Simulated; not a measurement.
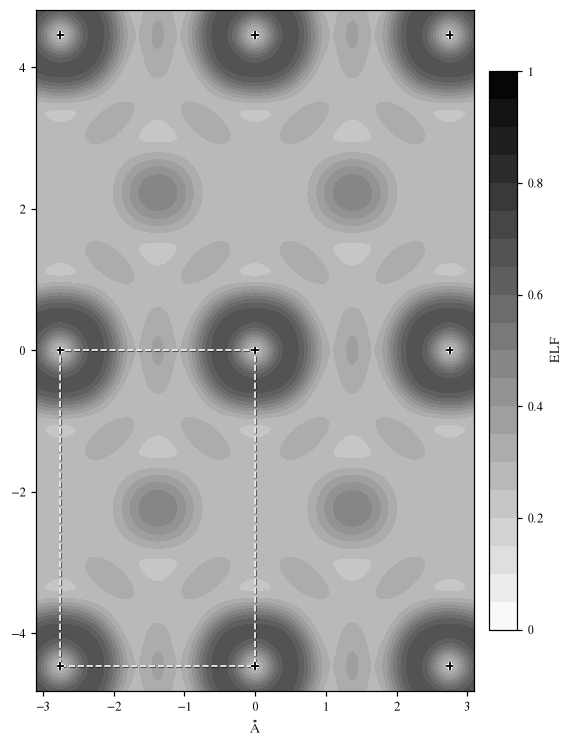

The electron localisation function on a plane through atoms (crosses mark nuclei in the plane).

Level of theory: DFT PBEsol, scalar-relativistic, plane waves, PAW.

Candidates:
A. Ir, a = 2.75 Å, b = 2.75 Å, c = 4.46 Å, α = 90.00°, β = 90.00°, γ = 120.00°. Space group P6₃/mmc; a cell that goes back to a database of computed crystals (as listed there, or changed since), not necessarily the ambient phase; computed pressure about −12 GPa in this cell; computed without spin polarisation.
B. Ag, a = 2.98 Å, b = 2.98 Å, c = 4.02 Å, α = 90.00°, β = 90.00°, γ = 90.00°. Space group I4/mmm; changed on purpose from its base cell (strain +0.030 along x and y, -0.015 along z, atoms carried along); computed pressure about −7 GPa in this cell; computed without spin polarisation.

> Which candidate gave the map?

Candidate A: Ir on the (100) plane of the conventional cell, which holds Ir. Ir–Ir (2.75 Å): the ELF is about 0.35 at the midpoint.

Of two timed runs behind this (PBEsol single point), the shorter took 6.3 s of wall time and the longer 6.7 s, on one thread of AMD EPYC 7R13 (Zen 3) or Intel Xeon Platinum 8488C (Sapphire Rapids). The hosts were shared with other jobs. The program was a development build.
